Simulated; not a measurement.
## What a change does: single-point calculation on TiSi

System: TiSi (8 atoms in the cell).
Method of the first run: DFT PBEsol, scalar-relativistic, plane waves, PAW, no spin polarisation.

The structure derives from a Materials Project entry. Text and figures count atoms from 1; the logs count them from 0 in places.

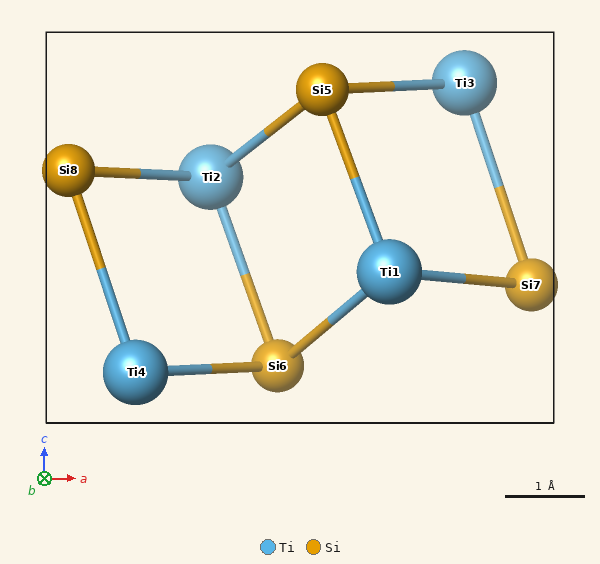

Figure 1. The input geometry (ball-and-stick view of the cell of the calculation, along the b axis; atoms are numbered from 1 in the order of the input). An atom can appear more than once, as a periodic image.

### The input, the first run
```yaml
crystal:
  lattice:
    - [6.451812862, 0.0, 0.0]
    - [0.0, 3.6224438893, 0.0]
    - [0.0, 0.0, 4.9637974124]
  atoms:
    - { symbol: Ti, position: [0.6761122807, 0.25, 0.3867033138] }
    - { symbol: Ti, position: [0.3238877193, 0.75, 0.6294133794] }
    - { symbol: Ti, position: [0.8238877193, 0.75, 0.8705866206] }
    - { symbol: Ti, position: [0.1761122807, 0.25, 0.1294133794] }
    - { symbol: Si, position: [0.54412113, 0.25, 0.8536272412] }
    - { symbol: Si, position: [0.45587887, 0.75, 0.1463727588] }
    - { symbol: Si, position: [0.95587887, 0.75, 0.3536272412] }
    - { symbol: Si, position: [0.04412113, 0.25, 0.6463727588] }
basis:
  ecutwfc: 420
kpoints:
  mp_grid: { grid: [6, 12, 8] }
hamiltonian:
  xc: pbesol
scf:
  occupations: { method: gaussian, width: 0.15 }
output:
  forces: true
  stress: true
  eigenvalues: true
```

Launched with:
```bash
dft run input.yaml --threads 2 --pin off --max-ram 5120MiB --backend cpu --events-out ev --progress --plain --runs-dir out
```

Hardware: 2 threads of Arm Neoverse N1, 24 GiB of memory available, shared host.

### Output, shortened to warnings, some set-up lines, iterations and results (the first run)
```
Basis set: ecut = 420 eV, 2265 PW (Γ), exchange–correlation on 90×50×72 points (8 copies of the dense FFT grid, shifted against one another)
Symmetry: 2 space group operations
k-points: 182 of 576 (time reversal used)
Initial density: superposition of atomic densities (neutral atoms: chi_scale 0, normalization atom), corrected by the library's trained network
[...]
SCF iter   1: F=—  HF=-12388.375715 eV  |F-HF|=—  |Δ(HF+E_count)|=         —  Δρ=5.11e-3  dr2=3.12e-2  ethr=1.77e-3  ⟨swp⟩=5.9  Hψ=30141  notcnv=0
SCF iter   2: F=—  HF=-12388.367845 eV  |F-HF|=—  |Δ(HF+E_count)|=   7.87e-3  Δρ=2.77e-3  dr2=1.09e-2  ethr=4.87e-5  ⟨swp⟩=1.8  Hψ=9209  notcnv=0
SCF iter   3: F=—  HF=-12388.364583 eV  |F-HF|=—  |Δ(HF+E_count)|=   3.26e-3  Δρ=4.38e-4  dr2=3.60e-4  ethr=1.71e-5  ⟨swp⟩=2.0  Hψ=9789  notcnv=0
SCF iter   4: F=—  HF=-12388.364469 eV  |F-HF|=—  |Δ(HF+E_count)|=   1.14e-4  Δρ=1.21e-4  dr2=2.02e-5  ethr=5.62e-7  ⟨swp⟩=2.0  Hψ=9856  notcnv=0
SCF iter   5: F=—  HF=-12388.364466 eV  |F-HF|=—  |Δ(HF+E_count)|=   3.63e-6  Δρ=4.40e-5  dr2=2.84e-6  ethr=3.16e-8  ⟨swp⟩=2.0  Hψ=9885  notcnv=0  defer=3
SCF iter   6: F=—  HF=-12388.364465 eV  |F-HF|=—  |Δ(HF+E_count)|=   6.06e-7  Δρ=1.43e-5  dr2=2.50e-7  ethr=4.44e-9  ⟨swp⟩=3.0  Hψ=13756  notcnv=0  defer=3
SCF iter   7: F=-12388.364465 eV  HF=-12388.364465 eV  |F-HF|=1.45e-9  |Δ(HF+E_count)|=   6.12e-8  Δρ=2.33e-6  dr2=5.54e-9  ethr=1.56e-10  ⟨swp⟩=9.3  Hψ=29668  notcnv=0
SCF 1 converged in 7 iterations: F = -12388.364465 eV  dr2 = 5.54e-9
SCF converged after 7 iterations
Free energy (F): -12388.364465 eV
Harris-Foulkes:  -12388.364465 eV  (|F-HF|=1.45e-9)
Internal energy: -12388.339100 eV  (E = F + TS)
E sigma→0 (E₀):  -12388.351782 eV
Entropy (-TS):   -0.025365 eV (-3.171 meV/atom)
Fermi energy:    13.143165 eV
--- Per-component energies (eV) ---
  E_band       = -527.943781
  E_kinetic    = 1269.305244
  E_local      = -3677.288362  (includes V_loc(G=0)·N_el)
  E_nonlocal   = 141.747871
  E_hartree    = 1559.762231
  E_xc         = -616.672770
  E_vxc        = -687.961570  (∫ρ·V_xc dr)
  E_paw        = -6086.910692  (= ΣΔE_a)
  E_vpaw       = -693.272434  (= ΣTr[D̂ρ^β])
  E_aug_tail   = 0.000454  (compensation charges beyond the density's cutoff)
  E_ewald      = -4978.966857
  E_core_change = 0.683780  (= ΣΔE_core)
  E_smearing   = -0.025365  (= −TS)
  E_closure    = -0.000000  (closes the sum)
  Σ components = -12388.364465   (vs F -12388.364465, Δ=0.00e0)
--- Forces (eV/Å), atoms counted from 1 ---
  atom   1  Ti    -0.10345299     0.00000000    -0.97598101
  atom   2  Ti     0.04155465     0.00000000     0.07310879
  atom   3  Ti     0.00830619     0.00000000     0.11169061
  atom   4  Ti    -0.03425101     0.00000000     0.05290860
  atom   5  Si    -0.09173877     0.00000000     0.49043788
  atom   6  Si     0.15857820     0.00000000     0.15698582
  atom   7  Si    -0.04236573     0.00000000     0.02307556
  atom   8  Si     0.06336868     0.00000000     0.06777365
  max |Σ_I F_I| component: 7.77e-7 eV/Å
--- Stress (GPa, compression-positive) ---
        0.373228       0.000000      -0.655919
        0.000000      -0.588044       0.000000
       -0.655919       0.000000       0.644030
  P = ⅓ Tr σ = 0.1431 GPa (1.431 kbar)
```

The input of the second run differs as follows (lines with − go, lines with + come):
```diff
-  mp_grid: { grid: [6, 12, 8] }
+  mp_grid: { grid: [2, 4, 3] }
+  hubbard: { sites: [{ species: Ti, l: d, u_eff: 3.0 }], double_counting: amf }
+  n_extra_bands: 8
```

Predict how the results change.

The total energies belong to different models, so their difference says nothing on which is more stable or more accurate. The pressure goes from 0.14 to 0.41 GPa. The largest force goes from 0.981 to 0.897 eV/Å. The SCF takes 12 iterations against 7. The irreducible k-points go from 182 to 12. On the same kind of shared host the second run took about 0.12 times as long. The two runs start from different initial densities, which also moves the count.

### Output, shortened to warnings, some set-up lines, iterations and results (the second run)
```
Basis set: ecut = 420 eV, 2265 PW (Γ), exchange–correlation on 90×50×72 points (8 copies of the dense FFT grid, shifted against one another)
Symmetry: 2 space group operations
k-points: 12 of 24 (time reversal used)
Initial density: superposition of atomic densities (chi_scale 0.1, normalization cell, long waves of neutral atoms under a Hubbard term (reshape's long-wave potential 0.00 eV rms, cloud 2.71 Å wide))
[...]
SCF iter   1: F=—  HF=-12389.026473 eV  |F-HF|=—  |Δ(HF+E_count)|=         —  Δρ=4.39e-2  dr2=2.25e0  ethr=3.10e-3  ⟨swp⟩=6.0  Hψ=2040  notcnv=0
SCF iter   2: F=—  HF=-12388.535330 eV  |F-HF|=—  |Δ(HF+E_count)|=   4.91e-1  Δρ=1.75e-2  dr2=2.77e-1  ethr=3.10e-3  ⟨swp⟩=4.0  Hψ=1088  notcnv=0  defer=20
SCF iter   3: F=—  HF=-12388.535156 eV  |F-HF|=—  |Δ(HF+E_count)|=   1.74e-4  Δρ=9.32e-3  dr2=8.03e-2  ethr=4.33e-4  ⟨swp⟩=2.5  Hψ=691  notcnv=0  defer=20
SCF iter   4: F=—  HF=-12388.552202 eV  |F-HF|=—  |Δ(HF+E_count)|=   1.70e-2  Δρ=8.59e-3  dr2=1.81e-1  ethr=1.25e-4  ⟨swp⟩=2.2  Hψ=954  notcnv=0  defer=21
SCF iter   5: F=—  HF=-12388.538449 eV  |F-HF|=—  |Δ(HF+E_count)|=   1.38e-2  Δρ=2.19e-3  dr2=5.57e-3  ethr=1.25e-4  ⟨swp⟩=2.1  Hψ=689  notcnv=0  defer=22
SCF iter   6: F=—  HF=-12388.539791 eV  |F-HF|=—  |Δ(HF+E_count)|=   1.34e-3  Δρ=1.84e-3  dr2=8.59e-3  ethr=8.70e-6  ⟨swp⟩=2.0  Hψ=625  notcnv=0  defer=22
SCF iter   7: F=—  HF=-12388.539177 eV  |F-HF|=—  |Δ(HF+E_count)|=   6.15e-4  Δρ=3.14e-4  dr2=1.26e-4  ethr=8.70e-6  ⟨swp⟩=1.9  Hψ=535  notcnv=0  defer=22
SCF iter   8: F=—  HF=-12388.539172 eV  |F-HF|=—  |Δ(HF+E_count)|=   4.69e-6  Δρ=1.39e-4  dr2=3.43e-5  ethr=1.97e-7  ⟨swp⟩=2.4  Hψ=736  notcnv=0  defer=22
SCF iter   9: F=—  HF=-12388.539166 eV  |F-HF|=—  |Δ(HF+E_count)|=   5.55e-6  Δρ=1.85e-4  dr2=7.38e-5  ethr=5.36e-8  ⟨swp⟩=2.2  Hψ=658  notcnv=0  defer=22
SCF iter  10: F=—  HF=-12388.539161 eV  |F-HF|=—  |Δ(HF+E_count)|=   5.21e-6  Δρ=7.39e-5  dr2=1.15e-5  ethr=5.36e-8  ⟨swp⟩=2.0  Hψ=519  notcnv=0  defer=22
SCF iter  11: F=—  HF=-12388.539160 eV  |F-HF|=—  |Δ(HF+E_count)|=   8.52e-7  Δρ=1.83e-5  dr2=6.95e-7  ethr=1.79e-8  ⟨swp⟩=2.0  Hψ=511  notcnv=0  defer=22
SCF iter  12: F=-12388.539160 eV  HF=-12388.539160 eV  |F-HF|=7.41e-9  |Δ(HF+E_count)|=   4.02e-8  Δρ=2.30e-6  dr2=8.94e-9  ethr=1.56e-10  ⟨swp⟩=8.8  Hψ=1921  notcnv=0
SCF 1 converged in 12 iterations: F = -12388.539160 eV  dr2 = 8.94e-9
SCF converged after 12 iterations
Free energy (F): -12388.539160 eV
Harris-Foulkes:  -12388.539160 eV  (|F-HF|=7.41e-9)
Internal energy: -12388.517076 eV  (E = F + TS)
E sigma→0 (E₀):  -12388.528118 eV
Entropy (-TS):   -0.022084 eV (-2.761 meV/atom)
Fermi energy:    13.095719 eV
--- Per-component energies (eV) ---
  E_band       = -527.381600
  E_kinetic    = 1269.651433
  E_local      = -3678.614219  (includes V_loc(G=0)·N_el)
  E_nonlocal   = 141.936208
  E_hartree    = 1560.838540
  E_xc         = -616.691266
  E_vxc        = -687.988674  (∫ρ·V_xc dr)
  E_hubbard    = -0.279647  (on-site DFT+U / exact-exchange correction)
  E_vhub       = -0.559288  (the Hubbard potential's part of the band-sum identity)
  E_paw        = -6087.075501  (= ΣΔE_a)
  E_vpaw       = -693.482636  (= ΣTr[D̂ρ^β])
  E_aug_tail   = 0.000454  (compensation charges beyond the density's cutoff)
  E_ewald      = -4978.966857
  E_core_change = 0.683780  (= ΣΔE_core)
  E_smearing   = -0.022084  (= −TS)
  E_closure    = 0.000000  (closes the sum)
  Σ components = -12388.539160   (vs F -12388.539160, Δ=0.00e0)
DFT+U double counting: amf (around mean field; hamiltonian.hubbard.double_counting)
--- Forces (eV/Å), atoms counted from 1 ---
  atom   1  Ti    -0.08512288     0.00000000    -0.89307420
  atom   2  Ti     0.01045803     0.00000000     0.03047614
  atom   3  Ti     0.01330779     0.00000000     0.17507099
  atom   4  Ti    -0.03614484     0.00000000     0.01046077
  atom   5  Si    -0.10731247     0.00000000     0.54164732
  atom   6  Si     0.17809374     0.00000000     0.08114880
  atom   7  Si    -0.00798049     0.00000000     0.04794647
  atom   8  Si     0.03470313     0.00000000     0.00631526
  max |Σ_I F_I| component: 8.45e-6 eV/Å
--- Stress (GPa, compression-positive) ---
       -0.009047       0.000000      -0.663884
        0.000000       0.111125       0.000000
       -0.663884       0.000000       1.124836
  P = ⅓ Tr σ = 0.4090 GPa (4.090 kbar)
Occupation matrices written to [file]
```

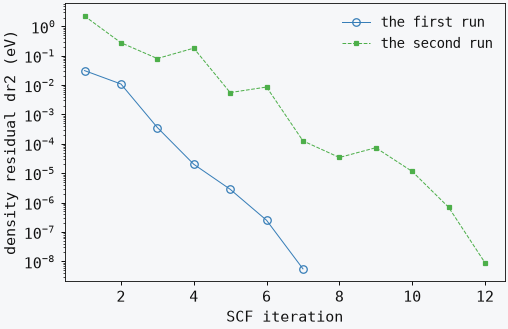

Figure 2. Convergence of the two runs: density residual dr2 against the SCF iteration. The first run takes 7 iterations in all, and the second run takes 12.

### The two runs side by side

```csv
quantity,the first run,the second run
outcome,converged,converged
free energy per atom (eV),−1548.5456,−1548.5674
"energy per atom, smearing taken to zero (eV)",−1548.5440,−1548.5660
gap on the mesh (eV),0.00,0.00
pressure (GPa),0.14,0.41
largest force (eV/Å),0.981,0.897
SCF iterations,7,12
irreducible k-points,182,12
plane waves at Γ,2265,2265
wall time (shared host),73 s,8.8 s
```

For the second run: These settings are looser than, or depart from, a standard set-up, so the numbers are not reference values for this system.
